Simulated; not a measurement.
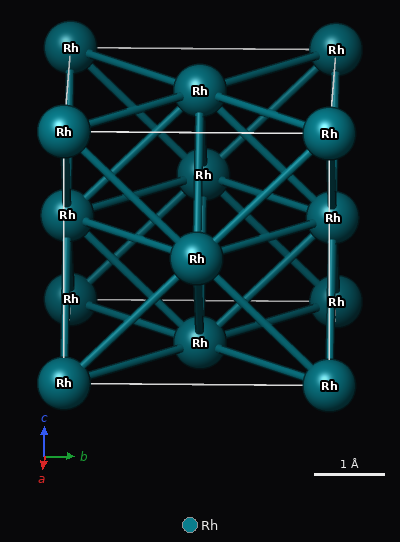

**Figure 1.** The structure as given in the input (ball-and-stick view of the cell 4 times as large as that of the calculation, set on its symmetry axes, seen at an oblique angle). An atom can appear more than once, as a periodic image.

Run report: Rh, geometry relaxation

Rh (Fm-3m, 1 atom in the cell), computed with DFT PBE+D3(BJ), scalar-relativistic, plane waves, PAW, no spin polarisation.

The structure derives from an entry of the Crystallography Open Database.

Output
```
Engine: dft, x86_64-unknown-linux-gnu
Pseudopotentials: kind: paw
Pseudopotential: Rh, paw, valence charge 17, recommended cutoff 420 eV (normal), Rh.paw
Functional definition: PBE
  parameter kappa = 0.804
  parameter beta = 0.06672455060314922
  exchange = pbe_x(kappa = kappa, mu = beta*pi^2/3)
  correlation = pbe_c(beta = beta)
Crystal: 1 atoms, lattice volume = 13.671 Å³
Basis set: ecut = 420 eV, 283 PW (Γ), exchange–correlation on 36×36×36 points (8 copies of the dense FFT grid, shifted against one another)
Bands: 13, of which v1, the nominal top of the filled ones, is band 9 counted from 1 (8 counted from 0)
Symmetry: 48 space group operations
Space group: Fm-3m (ITA 225), of the structure as read, at distance tolerance 2.4e-5 Å
k-points: 195 of 5832
Non-local potential: Rh, projectors of the file, l = 0: 3, l = 1: 2, l = 2: 2, l = 3: 1
PAW form: soft (Blöchl's): semilocal exchange-correlation on the pseudo side does not see the compensation charge
PAW one-centre angular grid: Rh, 590 points (default); XC on 64 Gauss nodes
Initial density: superposition of atomic densities (neutral atoms: chi_scale 0, normalization atom), corrected by the library's trained network
Initial wavefunctions: pseudopotential atomic-orbital guess
Functional: x = pbe(κ = 0.804, μ = 0.2195149727645171), c = pbe(β = 0.06672455060314922)
SCF iter   1: F=—  HF=-6403.534843 eV  |F-HF|=—  |Δ(HF+E_count)|=         —  Δρ=2.76e-3  dr2=2.64e-4  ethr=1.77e-3  ⟨swp⟩=5.0  Hψ=13991  notcnv=0
preconditioner: auto → none  [metal: Δε(μ)=0.008 eV  Ē_g=14.083 eV  σ=0.100 eV  W_gap=0.05  n_scr=0 (ndim 8)  ℏωp=30.1 eV  f_vac=0.000  D(μ)=1.37/eV (n_scr^D=14)]
SCF iter   2: F=—  HF=-6403.534993 eV  |F-HF|=—  |Δ(HF+E_count)|=   1.49e-4  Δρ=1.42e-3  dr2=5.37e-5  ethr=1.55e-6  ⟨swp⟩=2.8  Hψ=5800  notcnv=0
SCF iter   3: F=—  HF=-6403.535029 eV  |F-HF|=—  |Δ(HF+E_count)|=   3.67e-5  Δρ=6.55e-4  dr2=1.18e-5  ethr=3.16e-7  ⟨swp⟩=2.0  Hψ=3413  notcnv=0
SCF iter   4: F=—  HF=-6403.535043 eV  |F-HF|=—  |Δ(HF+E_count)|=   1.39e-5  Δρ=6.54e-5  dr2=2.00e-7  ethr=6.93e-8  ⟨swp⟩=2.3  Hψ=3611  notcnv=0
iter 5 did not close the SCF: its close was put off for the readings that it lacked (scf_convergence_deferred on its scf_iter line)
SCF iter   5: F=-6403.535043 eV  HF=-6403.535043 eV  |F-HF|=1.33e-9  |Δ(HF+E_count)|=   5.80e-8  Δρ=1.09e-5  dr2=4.05e-9  ethr=1.18e-9  ⟨swp⟩=2.6  Hψ=3624  notcnv=0
SCF iter   6: F=-6403.535043 eV  HF=-6403.535043 eV  |F-HF|=8.73e-11  |Δ(HF+E_count)|=  8.46e-10  Δρ=1.74e-6  dr2=1.76e-10  ethr=2.38e-11  ⟨swp⟩=5.0  Hψ=13413  notcnv=0
SCF 1 converged in 6 iterations: F = -6403.535043 eV  dr2 = 1.76e-10
  greatest PAW one-centre occupation: 1.000 electrons in one spin orbital (limit 2), on the Rh atom at site 0 (counted from 0), in its partial waves of l = 0
relax step   1: F+E_penalty+E_count = -6403.53504327 eV  Δ(F+E_penalty+E_count) = +0.000e0 eV  max|allowed force component| = 0.000e0 eV/Å  Δτ_max = 0.0000 Å  P = -0.517 GPa  Ω = 13.671 Å³  (6 SCF iters, dr2 threshold 1.00e-7 eV, accepted)
Crystal: 1 atoms, lattice volume = 13.626 Å³
Initial density: handed on by an earlier stage of this run
Initial wavefunctions: those handed on with the density
iter 1 solved again at ethr=6.30e-8 eV; its pass at ethr=3.10e-3 eV (dr2=1.07e-5 eV) is discarded
SCF iter   1: F=—  HF=-6403.535092 eV  |F-HF|=—  |Δ(HF+E_count)|=         —  Δρ=3.08e-4  dr2=1.13e-5  ethr=6.30e-8  ⟨swp⟩=2.0  Hψ=16410  notcnv=0
preconditioner: auto → none  [metal: Δε(μ)=0.010 eV  Ē_g=14.117 eV  σ=0.100 eV  W_gap=0.06  n_scr=0 (ndim 8)  ℏωp=30.2 eV  f_vac=0.000  D(μ)=1.36/eV (n_scr^D=14)]
SCF iter   2: F=—  HF=-6403.535091 eV  |F-HF|=—  |Δ(HF+E_count)|=   8.20e-7  Δρ=1.49e-4  dr2=1.24e-6  ethr=6.30e-8  ⟨swp⟩=2.2  Hψ=3594  notcnv=0
SCF iter   3: F=—  HF=-6403.535091 eV  |F-HF|=—  |Δ(HF+E_count)|=   1.95e-7  Δρ=6.35e-5  dr2=1.77e-7  ethr=7.27e-9  ⟨swp⟩=2.7  Hψ=3991  notcnv=0
SCF iter   4: F=-6403.535091 eV  HF=-6403.535091 eV  |F-HF|=1.23e-9  |Δ(HF+E_count)|=   5.66e-8  Δρ=6.69e-6  dr2=1.47e-9  ethr=5.88e-10  ⟨swp⟩=7.0  Hψ=12301  notcnv=0
SCF 2 converged in 4 iterations: F = -6403.535091 eV  dr2 = 1.47e-9
relax step   2: F+E_penalty+E_count = -6403.53509132 eV  Δ(F+E_penalty+E_count) = -4.805e-5 eV  max|allowed force component| = 0.000e0 eV/Å  Δτ_max = 0.0000 Å  P = +0.413 GPa  Ω = 13.626 Å³  energy of the carried Pulay correction = +3.291e-5 eV  (4 SCF iters, dr2 threshold 1.00e-7 eV, accepted)
Crystal: 1 atoms, lattice volume = 13.646 Å³
iter 1 solved again at ethr=1.18e-8 eV; its pass at ethr=3.10e-3 eV (dr2=2.01e-6 eV) is discarded
SCF iter   1: F=—  HF=-6403.535101 eV  |F-HF|=—  |Δ(HF+E_count)|=         —  Δρ=1.34e-4  dr2=2.17e-6  ethr=1.18e-8  ⟨swp⟩=2.0  Hψ=16387  notcnv=0
preconditioner: auto → none  [metal: Δε(μ)=0.010 eV  Ē_g=14.102 eV  σ=0.100 eV  W_gap=0.06  n_scr=0 (ndim 8)  ℏωp=30.2 eV  f_vac=0.000  D(μ)=1.36/eV (n_scr^D=14)]
SCF iter   2: F=—  HF=-6403.535102 eV  |F-HF|=—  |Δ(HF+E_count)|=   9.66e-7  Δρ=6.38e-5  dr2=2.34e-7  ethr=1.18e-8  ⟨swp⟩=2.3  Hψ=3701  notcnv=0
SCF iter   3: F=-6403.535102 eV  HF=-6403.535102 eV  |F-HF|=7.62e-9  |Δ(HF+E_count)|=   4.25e-8  Δρ=2.66e-5  dr2=3.11e-8  ethr=5.88e-10  ⟨swp⟩=7.6  Hψ=14696  notcnv=0
SCF 3 converged in 3 iterations: F = -6403.535102 eV  dr2 = 3.11e-8
relax step   3: F+E_penalty+E_count = -6403.53510238 eV  Δ(F+E_penalty+E_count) = -1.106e-5 eV  max|allowed force component| = 0.000e0 eV/Å  Δτ_max = 0.0000 Å  P = -0.002 GPa  Ω = 13.646 Å³  energy of the carried Pulay correction = +1.831e-5 eV  (3 SCF iters, dr2 threshold 1.00e-7 eV, accepted)
Initial wavefunctions: pseudopotential atomic-orbital guess (no wavefunctions were taken with the density)
iter 1 solved again at ethr=1.47e-8 eV; its pass at ethr=3.10e-3 eV (dr2=2.50e-6 eV) is discarded
SCF iter   1: F=—  HF=-6403.535083 eV  |F-HF|=—  |Δ(HF+E_count)|=         —  Δρ=2.64e-5  dr2=2.97e-8  ethr=1.47e-8  ⟨swp⟩=3.0  Hψ=21007  notcnv=0
SCF iter   2: F=—  HF=-6403.535085 eV  |F-HF|=—  |Δ(HF+E_count)|=   1.98e-6  Δρ=1.35e-5  dr2=6.62e-9  ethr=1.74e-10  ⟨swp⟩=1.6  Hψ=3218  notcnv=0
SCF iter   3: F=—  HF=-6403.535085 eV  |F-HF|=—  |Δ(HF+E_count)|=   4.46e-9  Δρ=3.84e-6  dr2=1.81e-9  ethr=3.89e-11  ⟨swp⟩=2.7  Hψ=4334  notcnv=0
SCF iter   4: F=-6403.535085 eV  HF=-6403.535085 eV  |F-HF|=3.64e-12  |Δ(HF+E_count)|=  5.48e-10  Δρ=3.42e-7  dr2=3.39e-12  ethr=1.00e-12  ⟨swp⟩=4.4  Hψ=11887  notcnv=0
SCF 4 converged in 4 iterations: F = -6403.535085 eV  dr2 = 3.39e-12
relax step   4: F+E_penalty+E_count = -6403.53508527 eV  Δ(F+E_penalty+E_count) = +1.710e-5 eV  max|allowed force component| = 0.000e0 eV/Å  Δτ_max = 0.0000 Å  P = -0.001 GPa  Ω = 13.646 Å³  stress off target by 1.22e-3 GPa  SCF on the basis re-selected at this cell (its energy is not comparable with the rows above)  (4 SCF iters)
```

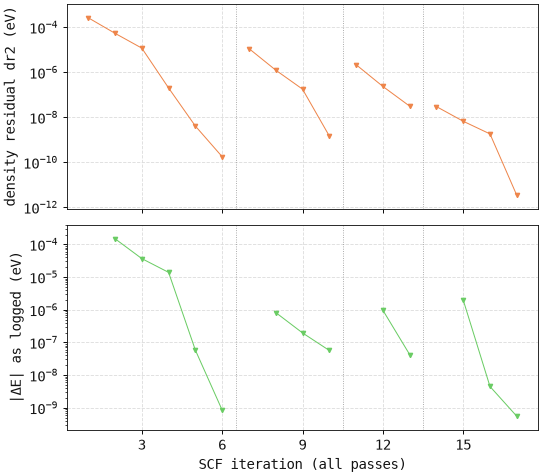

**Figure 2.** Convergence of the self-consistent field: density residual dr2 and size of the energy change against the SCF iteration. The dotted lines part the SCF passes of the relaxation: geometry steps, rejected trials and re-solves on a re-selected basis. The passes take 6, 4, 3 and 4 iterations.

```
basis re-selected at this cell: Δ(F+E_penalty+E_count) = +1.710e-5 eV, ΔP = +0.001 GPa vs the last step (what re-selecting the basis moved, of the pressure what is left beyond the Pulay correction that the steps carried, after the strain that the cell walked since its last selection, with what the two solves' SCF thresholds leave and, on support functions, any second-order correction that the steps lacked; it is no measure of the basis error at this ecutwfc). This SCF's stress stands 1.22e-3 GPa from its target on what of the cell is left free (relax.cell.stress_tol is 5.00e-2 GPa) and its largest allowed force component is 0.00e0 eV/Å (relax.f_tol is 5.00e-3 eV/Å): within both
SCF converged after 4 iterations
Free energy (F): -6403.535085 eV
Harris-Foulkes:  -6403.535085 eV  (|F-HF|=3.64e-12)
Internal energy: -6403.528282 eV  (E = F + TS)
E sigma→0 (E₀):  -6403.531684 eV
Entropy (-TS):   -0.006803 eV (-6.803 meV/atom)
Fermi energy:    22.614218 eV
--- Per-component energies (eV) ---
  E_band       = -82.065575
  E_kinetic    = 573.791899
  E_local      = -1554.049638  (includes V_loc(G=0)·N_el)
  E_nonlocal   = 354.486650
  E_hartree    = 546.830523
  E_xc         = -222.164090
  E_vxc        = -278.934981  (∫ρ·V_xc dr)
  E_paw        = -3586.872916  (= ΣΔE_a)
  E_vpaw       = -271.021409  (= ΣTr[D̂ρ^β])
  E_aug_tail   = 0.000837  (compensation charges beyond the density's cutoff)
  E_ewald      = -2514.898998
  E_disp       = -0.652547  (pairwise vdW)
  E_smearing   = -0.006803  (= −TS)
  E_closure    = 0.000000  (closes the sum)
  Σ components = -6403.535085   (vs F -6403.535085, Δ=0.00e0)
--- Forces (eV/Å), atoms counted from 1 ---
  atom   1  Rh    -0.00000000     0.00000000     0.00000000
  max |Σ_I F_I| component: 1.97e-31 eV/Å
--- Stress (GPa, compression-positive) ---
       -0.001222      -0.000000      -0.000000
       -0.000000      -0.001222       0.000000
       -0.000000       0.000000      -0.001222
  P = ⅓ Tr σ = -0.0012 GPa (-0.012 kbar)
--- Band table (eV; the first three rows and the last of 195) ---
  k-point 0: bands = ["-56.2999", "-23.7579", "-23.7579", "-23.7579", "14.5896", "19.4888", "19.4888", "19.4888", "21.5993", "21.5993", "38.4027", "43.7757", "43.7757"]
  k-point 1: bands = ["-56.2964", "-23.7814", "-23.7611", "-23.7611", "14.7152", "19.4328", "19.5384", "19.5384", "21.5714", "21.5714", "38.5838", "43.1208", "43.9595"]
  k-point 2: bands = ["-56.2863", "-23.8487", "-23.7702", "-23.7702", "15.0753", "19.2928", "19.6680", "19.6680", "21.5115", "21.5115", "39.0700", "41.7300", "44.4893"]
  k-point 194: bands = ["-56.1444", "-24.2905", "-24.2154", "-24.0419", "17.4697", "18.3182", "19.2494", "21.4552", "23.6105", "31.5196", "33.0085", "33.9348", "35.3379"]
--- Relaxed structure (3 steps of the walk, 3 accepted, 1 SCFs on fresh bases) ---
  F+E_penalty+E_count = -6403.53508527 eV   max|allowed force component| = 0.000e0 eV/Å   (the final SCF, on the basis selected at the relaxed cell)
  cell:  # Å, volume = 13.6463 Å³
    - [-3.3119918213821335e-34, 1.8966857386470477, 1.8966857386470477]
    - [1.8966857386470477, -1.4012273090462876e-34, 1.8966857386470477]
    - [1.8966857386470477, 1.8966857386470477, -6.369215041119485e-35]
  atoms:
    - { symbol: Rh, position: [0.0, 0.0, 0.0] }
```

Trajectory as extended XYZ (Å, eV, eV/Å), 4 frames, from step=1 to step=4
```
1
Lattice="0.0000 1.8979 1.8979 1.8979 0.0000 1.8979 1.8979 1.8979 0.0000" Properties=species:S:1:pos:R:3:forces:R:3 step=1 energy=-6403.53504 pressure_GPa=-0.52
Rh    0.0000    0.0000    0.0000    0.0000   0.0000   0.0000
1
Lattice="0.0000 1.8958 1.8958 1.8958 0.0000 1.8958 1.8958 1.8958 0.0000" Properties=species:S:1:pos:R:3:forces:R:3 step=2 energy=-6403.53509 pressure_GPa=0.41
Rh    0.0000    0.0000    0.0000    0.0000   0.0000   0.0000
1
Lattice="0.0000 1.8967 1.8967 1.8967 0.0000 1.8967 1.8967 1.8967 0.0000" Properties=species:S:1:pos:R:3:forces:R:3 step=3 energy=-6403.53510 pressure_GPa=-0.00
Rh    0.0000    0.0000    0.0000    0.0000   0.0000   0.0000
1
Lattice="0.0000 1.8967 1.8967 1.8967 0.0000 1.8967 1.8967 1.8967 0.0000" Properties=species:S:1:pos:R:3:forces:R:3 step=4 energy=-6403.53509 pressure_GPa=-0.00
Rh    0.0000    0.0000    0.0000    0.0000   0.0000   0.0000
```

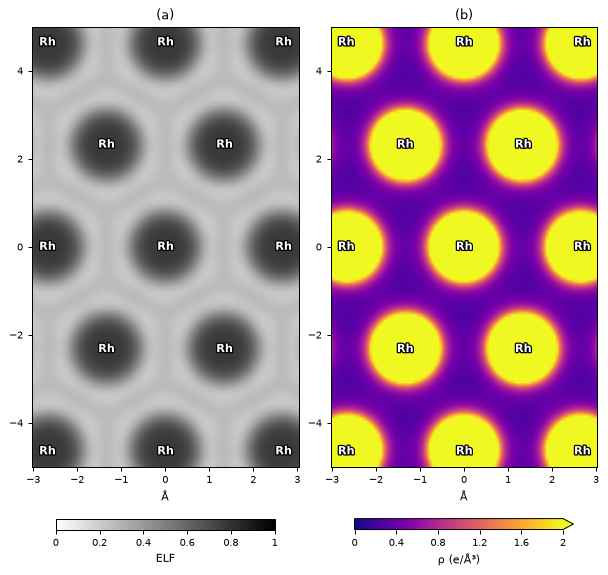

**Figure 3.** (a) ELF; (b) valence pseudo-density on the (111) plane of the conventional cell. Rh–Rh (2.68 Å): the density is about 0.38 e/Å³ at the midpoint; the ELF is about 0.25 at the midpoint (no localised pair between them). Away from the nuclei the density in this plane falls to 0.28 e/Å³ at its lowest. The strong features right at Rh lie inside the PAW spheres (semicore, d or f shells) and say nothing about bonding. The plotted fields are those of the smooth pseudo-waves, so they aren't physical inside the PAW spheres.

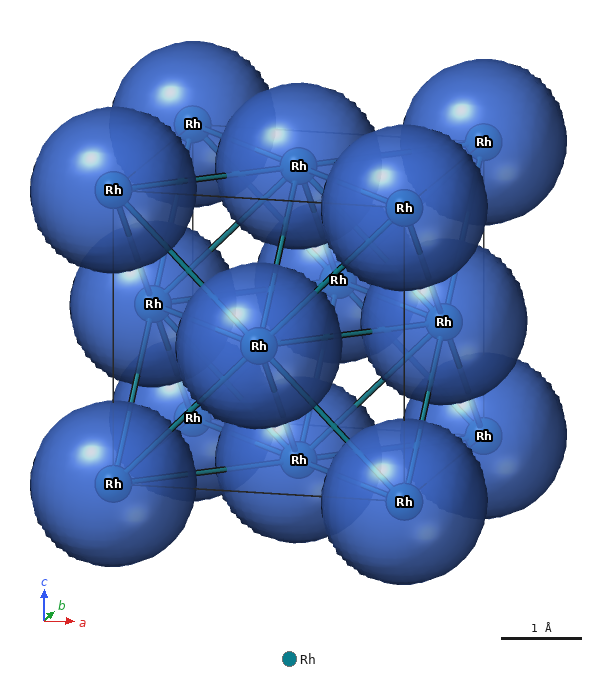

**Figure 4.** Isosurface of the valence pseudo-density at 0.6 e/Å³ (blue), seen slightly off an axis. Sticks mark near contacts. The outline is the cell set on symmetry axes. At this value the density breaks into separate islands; it holds about 80 % of the electrons treated as valence (semicore included). It is pinched off along the Rh–Rh (2.68 Å) contacts. On the grid the lowest density along these lines, outside the cores, is 0.37 e/Å³ (Rh–Rh, 2.68 Å).

This output came from the following input.

The input
```yaml
crystal:
  lattice:
    - [0.0, 1.89785, 1.89785]
    - [1.89785, 0.0, 1.89785]
    - [1.89785, 1.89785, 0.0]
  atoms:
    - { symbol: Rh, position: [0.0, 0.0, 0.0] }
basis:
  ecutwfc: 420
kpoints:
  mp_grid: { grid: [18, 18, 18] }
hamiltonian:
  xc: pbe
  dispersion: d3bj
scf:
  occupations: { method: gaussian, width: 0.1 }
output:
  forces: true
  stress: true
  eigenvalues: true
  write_density: true
  write_potential: true
  elf: true
  volumetric_format: npy
relax:
  adjacent_minimum: "off"
  f_tol: 0.005
  max_steps: 80
  cell: { stress_tol: 0.05 }
```

Command:
```bash
dft run input.yaml --threads 4 --pin off --max-ram 10240MiB --backend cpu --events-out ev --progress --plain --runs-dir out
```

Key numbers

| quantity | value |
| --- | --- |
| outcome | converged |
| space group (tolerance 0.01 Å) | Fm-3m (225) |
| electrons treated | 17 |
| free energy | −6403.5351 eV |
| Fermi energy | 22.614 eV |
| gap on the k-point mesh | none (metallic) |
| pressure | 0.00 GPa |
| final volume | 13.65 Å³ |
| largest force (length of the vector) at the end | under 0.001 eV/Å |
| final cell | a = 2.682 Å, b = 2.682 Å, c = 2.682 Å, α = 60.00°, β = 60.00°, γ = 60.00° |
| hardware | 4 threads of Intel Xeon @ 2.70GHz, 189 GiB of memory available, shared host |
| wall time | 4.2 s (CPU time 12 s) |
| peak memory | 0.36 GiB |
